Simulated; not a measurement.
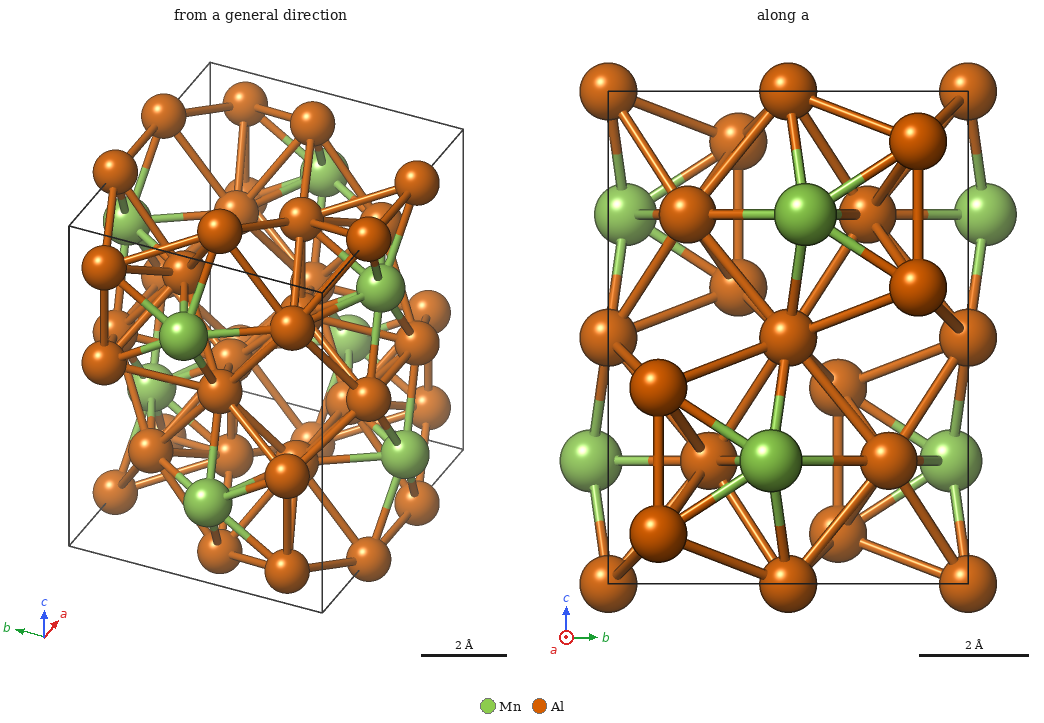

Drawn in the ball-and-stick manner and seen from a general direction and along the a axis. The box is the conventional unit cell; atoms on or close to its faces, edges and corners are drawn wherever they repeat.

Unit-cell dimensions: a = 7.72 Å, b = 6.62 Å, c = 9.06 Å, α = 90.00°, β = 90.00°, γ = 90.00°.

Bonds shown: Al–Al up to 2.95 Å, Al–Mn up to 2.90 Å (cut-off distances).

Count the atoms and give the formula.

Answer. MnAl₆. The cell holds 4 Mn, 24 Al, counting shared atoms by their share.

Lattice type?

Answer. Base-centred orthorhombic.

Source of the structure: a structure listed in the Materials Project. It was relaxed at fixed volume with DFT PBEsol, scalar-relativistic, plane waves, PAW.

At this level of theory the run's own cell isn't at rest (stretched, at -8 GPa), so its distances can differ from those at equilibrium, the more so the softer the solid.

Time and hardware: the PBEsol fixed-volume relaxation behind this (14 atoms in its input) needed 24 s (wall time) on 4 threads of virtual AMD Turin (Zen 5), with a peak memory of 1 GiB. The host was shared, and the program was a development build.
